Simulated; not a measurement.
The coordinates of a crystal:

```
Rb Al H
1.0
     3.77321    0.00000    0.00000
     0.00000   14.38401    0.00000
     0.00000    0.00000    6.34236
Rb Al H
4 4 16
Cartesian
  1.8866 12.6650 1.0866
  0.0000 8.9110 4.2578
  0.0000 5.4730 1.0866
  1.8866 1.7190 4.2578
  1.8866 8.9085 0.9242
  0.0000 12.6675 4.0954
  0.0000 1.7165 0.9242
  1.8866 5.4755 4.0954
  1.8866 10.0250 6.0860
  0.0000 11.5510 2.9148
  0.0000 8.8016 0.9774
  1.8866 12.7744 4.1486
  0.0000 14.1652 3.4298
  1.8866 7.4108 0.2586
  1.8866 9.4778 2.4284
  0.0000 12.0982 5.5996
  0.0000 2.8330 6.0860
  1.8866 4.3590 2.9148
  1.8866 1.6096 0.9774
  0.0000 5.5824 4.1486
  1.8866 6.9732 3.4298
  0.0000 0.2188 0.2586
  0.0000 2.2858 2.4284
  1.8866 4.9062 5.5996
```

**What would you see if this were drawn?**

The solid is RbAlH₄. Space group Cmc2_1 (No. 36), lattice base-centred orthorhombic. The cell holds 24 atoms (4 Rb, 4 Al, 16 H), Z = 4. With all contacts inside bonding distance counted, the coordination numbers are Rb 12, Al 5 and H 3 to 5 (mean 4.2).

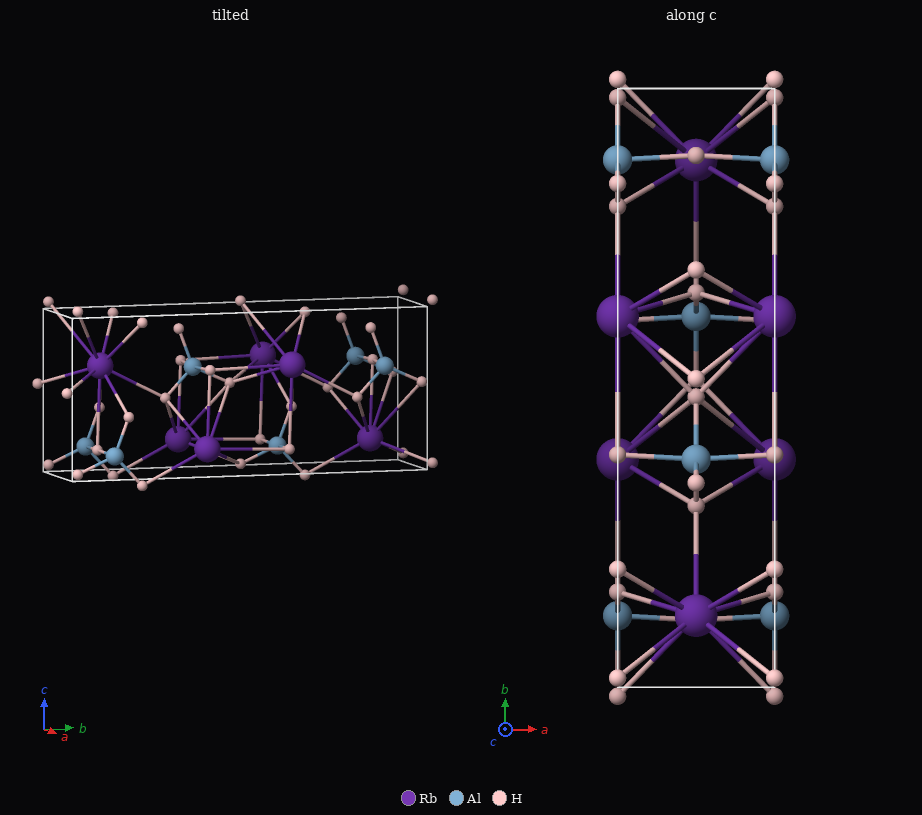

The crystal in a ball-and-stick representation, seen slightly off an axis and along the c axis. Atoms at the boundary of the conventional unit cell (the box) are drawn once for each face, edge or corner they touch. Colours: rubidium purple, aluminium light blue, hydrogen pink.

The starting point was a structure listed in the Materials Project. This is the structure after a relaxation with DFT, r2SCAN+rVV10, plane waves, PAW.

The r2SCAN+rVV10 relaxation behind this (12 atoms in its input) took 79 s of wall time on 4 threads of Arm Neoverse V2, with a peak memory of 1.4 GiB. The command was `dft run input.yaml --threads 4 --pin off --max-ram 4608MiB --backend cpu --events-out ev --progress --plain --runs-dir out`. The host was shared, so the time is rough. The program was a development build.
